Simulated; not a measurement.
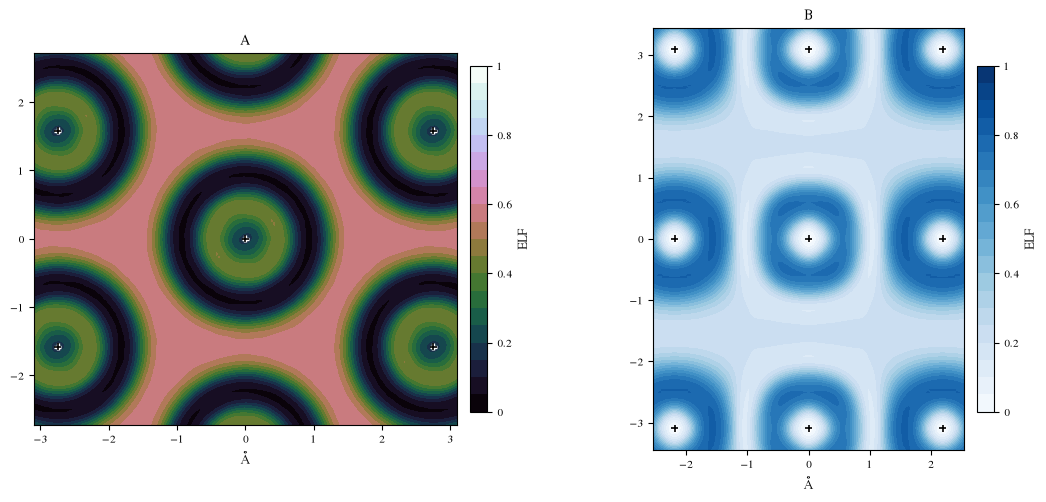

The ELF of 2 systems, each on a plane through atoms (crosses mark nuclei in the plane).

Level of theory: DFT PBEsol, scalar-relativistic, plane waves, PAW.

System 1: Mg, the (001) plane of the calculation cell. Space group C2/m; a cell that goes back to a database of computed crystals (as listed there, or changed since), not necessarily the ambient phase.

System 2: TaN, the (001) plane of the calculation cell. Space group Fm-3m.

```cif
data_structure
_symmetry_space_group_name_H-M 'P 1'
_symmetry_Int_Tables_number 1
_cell_length_a 4.3757
_cell_length_b 3.0941
_cell_length_c 9.2822
_cell_angle_alpha 90.000
_cell_angle_beta 90.000
_cell_angle_gamma 90.000
_cell_volume 125.67
loop_
_atom_site_label
_atom_site_type_symbol
_atom_site_fract_x
_atom_site_fract_y
_atom_site_fract_z
_atom_site_occupancy
Ta1 Ta 0.50000 0.00000 0.33333 1
Ta2 Ta 0.00000 0.50000 0.50000 1
Ta3 Ta 0.50000 0.00000 0.66667 1
Ta4 Ta 0.00000 0.50000 0.83333 1
Ta5 Ta 0.50000 0.00000 0.00000 1
Ta6 Ta 0.00000 0.50000 0.16667 1
N1 N 0.00000 0.00000 0.33333 1
N2 N 0.50000 0.50000 0.50000 1
N3 N 0.00000 0.00000 0.66667 1
N4 N 0.50000 0.50000 0.83333 1
N5 N 0.00000 0.00000 0.00000 1
N6 N 0.50000 0.50000 0.16667 1
```

**Match each panel to its system.**

Panel A is system 1, Mg: the plane holds Mg. Mg–Mg (3.16 Å): the ELF reaches about 0.55 near the midpoint. Panel B is system 2, TaN: the plane holds Ta and N. Ta–N (2.19 Å): the ELF peaks at about 0.80 in the valence shell of N, 0.6 Å from its nucleus, and is about 0.15 at the midpoint: no shared electron pair shows on this line.

Wall time of the runs: PBEsol single point (12 atoms), 63 s on 2 threads; PBEsol cell relaxation (6 atoms), 1.8 min on one thread. They ran on Intel Xeon 6975P-C (Granite Rapids). Launch command of the longer: `dft run input.yaml --threads 1 --pin off --max-ram 2560MiB --backend cpu --events-out ev --progress --plain --runs-dir out`. The times give a sense of scale, and aren't a controlled comparison. The hosts were shared, and the program was a development build.
